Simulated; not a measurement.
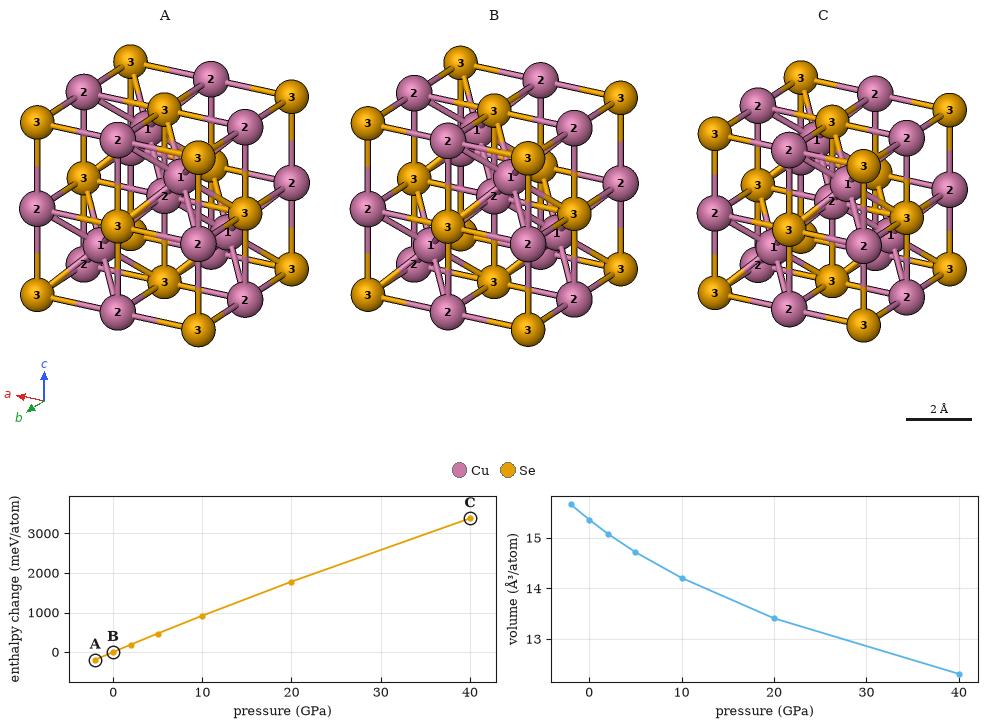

Members of a series of calculations on crystalline Cu2Se (set up in F-43m), marked on the first curve. A ball-and-stick model of the conventional cell (4 times the calculation's cell), seen from a free direction. Lengths and directions refer to the drawn axes.

The calculation used DFT PBEsol, scalar-relativistic, plane waves, PAW. Set-up: plane-wave cutoff 420 eV; occupations gaussian; smearing width 0.1 eV; no spin polarisation. The k-mesh is chosen for each cell (12×12×12, 14×14×14).

Describe the series.

Answer. The structure is relaxed at several pressures. A (pressure −2.0 GPa): enthalpy change −194 meV/atom, volume 15.66 Å³ per atom. B (pressure 0.0 GPa): enthalpy change 0.0 meV/atom, volume 15.36 Å³ per atom. C (pressure 40.0 GPa): enthalpy change 3381 meV/atom, volume 12.31 Å³ per atom. The rest compares A with C. The drawn cell changes as follows: a = b = c 5.728 → 5.286 Å (−7.7 %); the volume changes by −21.4 %. Near-neighbour distances before and after: Cu–Se 2.864 → 2.643 Å, Cu–Se 2.480 → 2.289 Å, Cu–Cu 2.480 → 2.289 Å.

Timing: 7 of the runs behind this (inputs of 3 atoms) needed 32 to 81 s of wall time each (median 51 s), on one thread (processor not recorded). For example: PBEsol cell relaxation, 81 s. The program was a development build.
